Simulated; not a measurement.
## Electronic structure of Ti3AlN (interface cell) in real space

```cif
data_structure
_symmetry_space_group_name_H-M 'P 1'
_symmetry_Int_Tables_number 1
_cell_length_a 5.8360
_cell_length_b 5.8360
_cell_length_c 14.3624
_cell_angle_alpha 90.000
_cell_angle_beta 90.000
_cell_angle_gamma 120.000
_cell_volume 423.63
loop_
_atom_site_label
_atom_site_type_symbol
_atom_site_fract_x
_atom_site_fract_y
_atom_site_fract_z
_atom_site_occupancy
Ti1 Ti 0.00610 0.50305 0.00000 1
Ti2 Ti 0.49695 0.99390 0.00000 1
Ti3 Ti 0.16481 0.32962 0.16565 1
Ti4 Ti 0.83519 0.67038 0.33435 1
Ti5 Ti 0.67038 0.83519 0.16565 1
Ti6 Ti 0.32962 0.16481 0.33435 1
Ti7 Ti 0.49695 0.50305 0.00000 1
Ti8 Ti 0.83519 0.16481 0.33435 1
Ti9 Ti 0.16481 0.83519 0.16565 1
Al1 Al 0.00000 0.00000 0.00000 1
Al2 Al 0.66667 0.33333 0.16369 1
Al3 Al 0.33333 0.66667 0.33631 1
N1 N 0.33333 0.66667 0.08839 1
N2 N 0.00000 0.00000 0.25000 1
N3 N 0.66667 0.33333 0.41161 1
Ti10 Ti 0.16481 0.32962 0.83435 1
Ti11 Ti 0.83519 0.67038 0.66565 1
Ti12 Ti 0.99390 0.49695 0.50000 1
Ti13 Ti 0.67038 0.83519 0.83435 1
Ti14 Ti 0.32962 0.16481 0.66565 1
Ti15 Ti 0.83519 0.16481 0.66565 1
Ti16 Ti 0.16481 0.83519 0.83435 1
Al4 Al 0.66667 0.33333 0.83631 1
Al5 Al 0.33333 0.66667 0.66369 1
N4 N 0.33333 0.66667 0.91161 1
N5 N 0.00000 0.00000 0.75000 1
N6 N 0.66667 0.33333 0.58839 1
Ti17 Ti 0.50305 0.00610 0.50000 1
Ti18 Ti 0.50305 0.49695 0.50000 1
Al6 Al 0.00000 0.00000 0.50000 1
```

Computed without spin polarisation.

Level of theory: DFT PBE, scalar-relativistic, plane waves, PAW.

The density is the valence pseudo-density of a PAW calculation; it isn't the true density close to the nuclei.

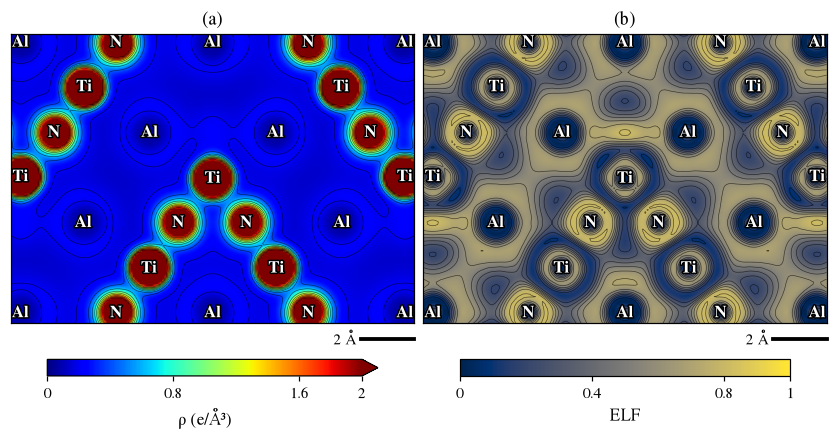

Figure 1. (a) valence charge density (pseudo); (b) electron localisation function on the (110) plane of the calculation cell.

**What does the map show?**

Atoms in the plane: Ti, Al and N. Ti–N (2.03 Å): ρ at the midpoint is about 0.59 e/Å³; the ELF peaks at about 0.80 in the valence shell of N, 0.6 Å from its nucleus, and is about 0.15 at the midpoint (no shared electron pair shows on this line). Ti–Al (2.90 Å): the density is about 0.2 e/Å³ at the midpoint; the ELF is about 0.40 at the midpoint. Ti–N (2.08 Å): ρ at the midpoint is about 0.54 e/Å³; the ELF peaks at about 0.80 in the valence shell of N, 0.7 Å from its nucleus, and is about 0.20 at the midpoint: no localised pair shows between them. Ti–Al (2.98 Å): ρ at the midpoint is about 0.18 e/Å³; the ELF is about 0.45 at the midpoint. Between the atoms the lowest density in this plane is 0.14 e/Å³. The ELF has a maximum of about 0.80 in the space between the atoms, on no atom or two-centre bond. The features right at Ti lie inside the PAW spheres, where the map follows smoothed inner orbitals and isn't to be read closely.

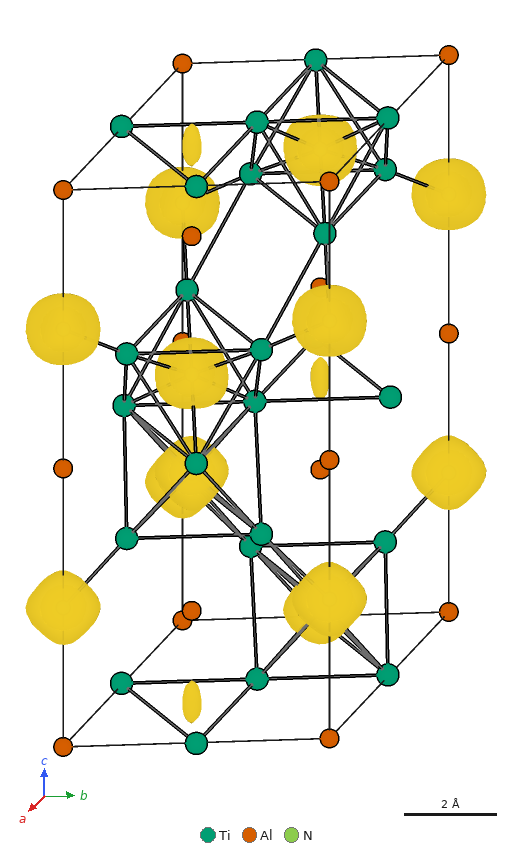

Figure 2. Isosurface of the electron localisation function at 0.75 (yellow), seen at an oblique angle. Core shells and regions of very low density are left out. Sticks mark near contacts.

**Where are the electrons localised?**

The surface consists of six regions wrapped around N (the valence shell of each) and two pockets between the atoms, centred on no nucleus (multi-centre or interstitial), counted in one cell of 30 atoms. Any copies at cell faces, edges or corners count once.


 Ti–Ti (2.86 Å): the ELF is about 0.15 at the midpoint (no shared electron pair shows on this line).

**Does the calculation give a band gap?**

It has no gap at the Fermi level at this level of theory.

A run of the PBE cell relaxation behind this (30 atoms in its input) needed 38 s (wall time) on 4 threads of AMD EPYC 9R45 (Zen 5), with a peak memory of 2.2 GiB. Launch command: `dft run input.yaml --threads 4 --pin off --max-ram 11264MiB --backend cpu --events-out ev --progress --plain --runs-dir out`. The host was shared with other jobs. The program was a development build.
